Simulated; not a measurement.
Consider Mo.

```
CELL_PARAMETERS angstrom
-1.58022 1.58022 1.58022
1.58022 -1.58022 1.58022
3.16044 3.16044 0.00000
ATOMIC_POSITIONS crystal
Mo 0.00000 0.00000 0.00000
Mo 0.50000 0.50000 0.50000
```

Space group Im-3m; computed without spin polarisation.

Level of theory: DFT PBE, scalar-relativistic, plane waves, PAW.

**What will maps of the valence pseudo-density and electron localisation function show?**

Mo–Mo (2.74 Å): the density is about 0.37 e/Å³ at the midpoint; the ELF is about 0.30 at the midpoint.

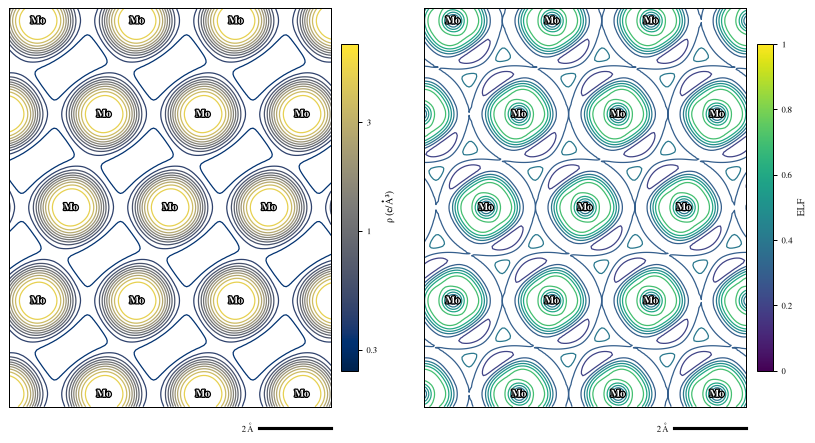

Computed valence pseudo-density and electron localisation function on the (101) plane of the calculation cell, in this order. 

The density is the valence pseudo-density of a PAW calculation; it isn't the true density close to the nuclei.

Time and hardware: the PBE single point behind this (2 atoms in its input) needed 22 s of wall time on 2 threads of Arm Neoverse V1, with a peak memory of 0.77 GiB. The host was shared with other jobs. The program was a development build.
